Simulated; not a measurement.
A series of calculations on TaC

Part 1: Vibrations

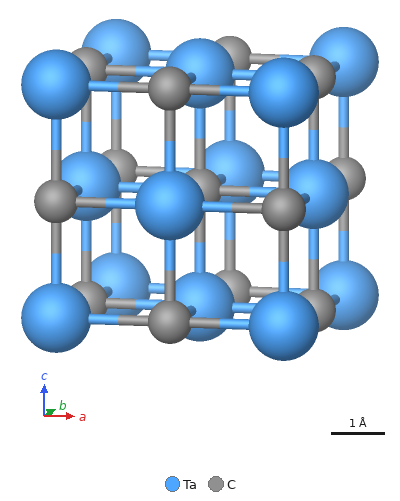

Normal modes of a crystal of TaC, space group Fm-3m (No. 225), at the zone centre. The picture is a ball-and-stick view of the conventional cell (4 times the calculation's cell), seen slightly off an axis. Lengths and directions refer to the drawn axes.

Theory: DFT PBEsol, scalar-relativistic, plane waves, PAW. Set-up: plane-wave cutoff 420 eV; k-point mesh 16 × 16 × 16; occupations fermi dirac; smearing width 0.15 eV; no spin polarisation.

The frequencies depend somewhat on the k-mesh and the smearing.

Q: Which optical modes does it have, at what frequencies, and is it stable there?

A: The calculation's cell holds 2 atoms, so there are 3 optical modes, in 1 level. The optical modes span T₁u. No level is unstable.

```
level  symmetry  frequency (cm⁻¹)         activity
    1       T₁u               560  infrared-active
```

In this calculation the crystal has no gap, so free carriers would screen its infrared response.

The displacement patterns (one member of each degenerate set):

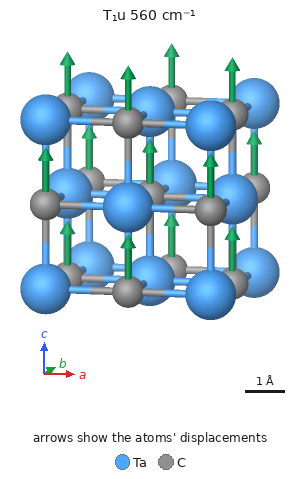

Part 2: Vibrations

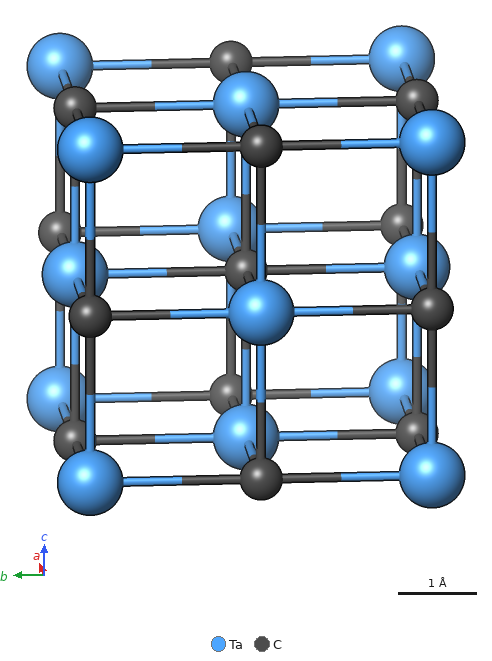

Lattice vibrations of crystalline TaC relaxed at 3 GPa, at the zone centre. The picture is a ball-and-stick view of the conventional cell (4 times the calculation's cell), seen from a free direction. Lengths and directions refer to the drawn axes.

These are results of an electronic-structure code, DFT PBEsol, scalar-relativistic, plane waves, PAW, not measurements. Settings: plane-wave cutoff 420 eV; k-point mesh 16 × 16 × 16; occupations fermi dirac; smearing width 0.15 eV; target pressure 3 GPa; no spin polarisation.

The frequencies depend somewhat on the k-mesh and the smearing.

### Which optical modes does it have, at what frequencies, and is it stable there?

The calculation's cell holds 2 atoms, so there are 3 optical modes, in 1 level. The optical modes span T₁u. No level is unstable.

```tsv
level	symmetry	frequency (cm⁻¹)	activity
1	T₁u	570	infrared-active
```

In this calculation the crystal has no gap, so free carriers would screen its infrared response.

The modes drawn as arrows (one member of each degenerate set):

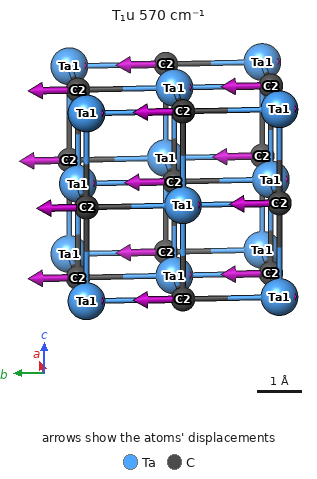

Part 3: One mode

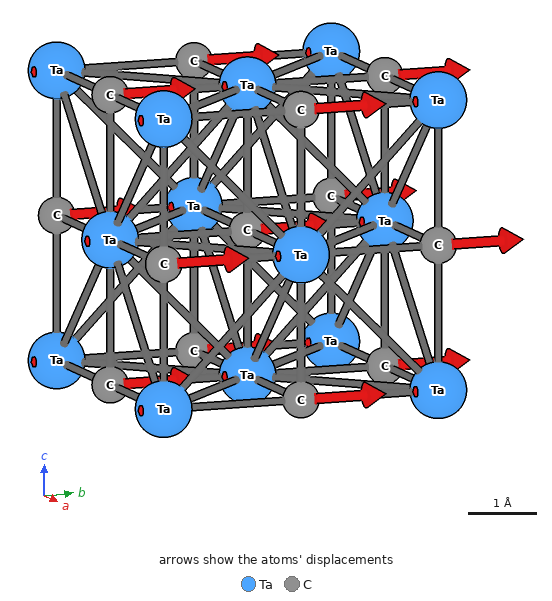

One vibrational mode of crystalline TaC relaxed at 15 GPa at the zone centre. Displacements are drawn as red arrows; their common scale and sign are arbitrary. A ball-and-stick model of the conventional cell (4 times the calculation's cell), seen slightly off an axis. Lengths and directions refer to the drawn axes.

Theory: DFT PBEsol, scalar-relativistic, plane waves, PAW. Set-up: plane-wave cutoff 420 eV; k-point mesh 16 × 16 × 16; occupations fermi dirac; smearing width 0.15 eV; target pressure 15 GPa; no spin polarisation.

The frequencies depend somewhat on the k-mesh and the smearing.

What mode is this, and where does it lie in the spectrum?

This is the T₁u mode (triply degenerate; one member of the set is drawn) at 74.9 meV, the only optical level, infrared-active by symmetry. The C sublattice moves against the Ta sublattice, along b; it stretches short C–Ta bonds (2.19 Å); the kinetic energy is shared as C 94 %, Ta 6 %. In this calculation the crystal has no gap, so free carriers would screen its infrared response.

Part 4: Softest mode

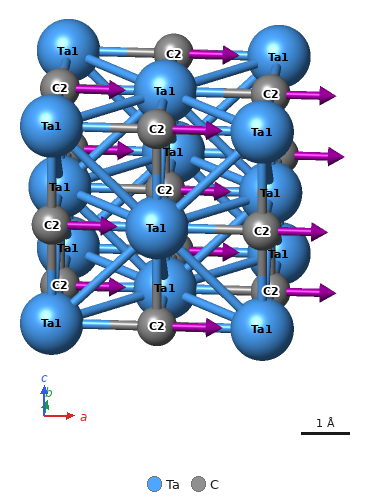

The lowest optical mode of solid TaC relaxed at 8 GPa, space group Fm-3m (No. 225), at the zone centre. The purple arrows give the relative displacements of the atoms. Style: ball-and-stick. Shown: the conventional cell (4 times the calculation's cell), from a free direction. Lengths and directions refer to the drawn axes.

The calculation used DFT PBEsol, scalar-relativistic, plane waves, PAW.

The input:
```yaml
crystal:
  lattice:
    - [0.0, 2.2038229084, 2.2038229084]
    - [2.2038229084, 0.0, 2.2038229084]
    - [2.2038229084, 2.2038229084, 0.0]
  atoms:
    - { symbol: Ta, position: [0.0, 0.0, 0.0] }
    - { symbol: C, position: [0.5, 0.5, 0.5] }
basis:
  ecutwfc: 420
kpoints:
  mp_grid: { grid: [16, 16, 16] }
hamiltonian:
  xc: pbesol
scf:
  occupations: { method: fermi_dirac, width: 0.15 }
output:
  eigenvalues: true
phonons:
  method: dfpt
  eigenvectors: true
```

Launched with:
```bash
dft run input.yaml --threads 1 --pin off --max-ram 3072MiB --backend cpu --events-out ev --progress --plain --runs-dir out
```

The frequencies depend somewhat on the k-mesh and the smearing.

### Is this crystal at a minimum with respect to the drawn distortion?

Yes: this softest mode has a real frequency, and so have all others here. That speaks for this wave vector alone: the rest of the zone isn't judged here. This is the T₁u mode (triply degenerate; one member of the set is drawn) at 585 cm⁻¹, the only optical level, infrared-active by symmetry. The C sublattice moves against the Ta sublattice, along a; it stretches short C–Ta bonds (2.20 Å); the kinetic energy is shared as C 94 %, Ta 6 %. In this calculation the crystal has no gap, so free carriers would screen its infrared response.

Part 5: Softest mode

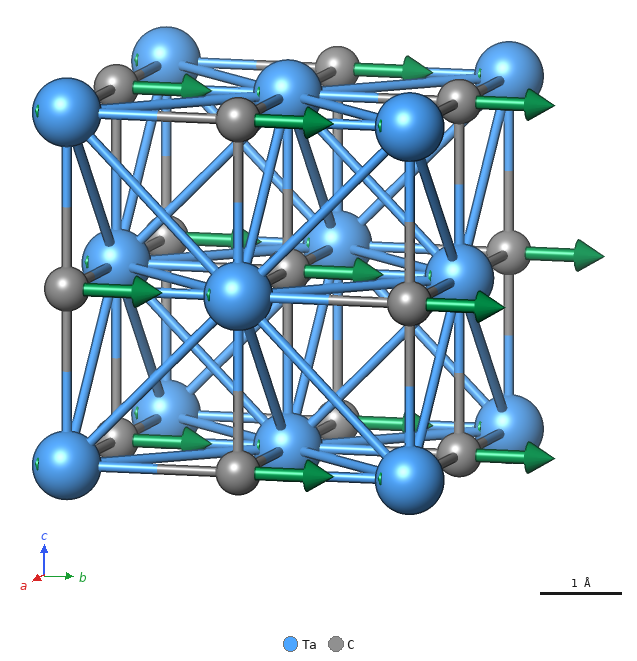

The lowest optical mode of a crystal of TaC at 0.98 times its rest volume, space group Fm-3m (No. 225), at the zone centre. The green arrows are the displacements of the atoms (eigenvector over the root of the mass), of arbitrary overall length and sign. A ball-and-stick model of the conventional cell (4 times the calculation's cell), seen slightly off an axis. Lengths and directions refer to the drawn axes.

Theory: DFT PBEsol, scalar-relativistic, plane waves, PAW.

Input file:
```yaml
crystal:
  lattice:
    - [0.0, 2.2053167056, 2.2053167056]
    - [2.2053167056, 0.0, 2.2053167056]
    - [2.2053167056, 2.2053167056, 0.0]
  atoms:
    - { symbol: Ta, position: [0.0, 0.0, 0.0] }
    - { symbol: C, position: [0.5, 0.5, 0.5] }
basis:
  ecutwfc: 420
kpoints:
  mp_grid: { grid: [16, 16, 16] }
hamiltonian:
  xc: pbesol
scf:
  occupations: { method: fermi_dirac, width: 0.15 }
output:
  eigenvalues: true
phonons:
  method: dfpt
  eigenvectors: true
```

Command:
```bash
dft run input.yaml --threads 1 --pin off --max-ram 3072MiB --backend cpu --events-out ev --progress --plain --runs-dir out
```

The frequencies depend somewhat on the k-mesh and the smearing.

### Is the structure stable against all modes at this point?

Yes: this softest mode has a real frequency, and so have all others here. That speaks for this wave vector alone: the rest of the zone isn't judged here. This is the T₁u mode (triply degenerate; one member of the set is drawn) at 72.2 meV, the only optical level, infrared-active by symmetry. The C sublattice moves against the Ta sublattice, along b; it stretches short C–Ta bonds (2.21 Å); the kinetic energy is shared as C 94 %, Ta 6 %. In this calculation the crystal has no gap, so free carriers would screen its infrared response.

Time and hardware: 5 timed runs behind this (PBEsol phonon) took 11 to 12 s of wall time each (median 11 s), on one thread of AMD EPYC 9R45 (Zen 5). The hosts were shared, and the program was a development build.
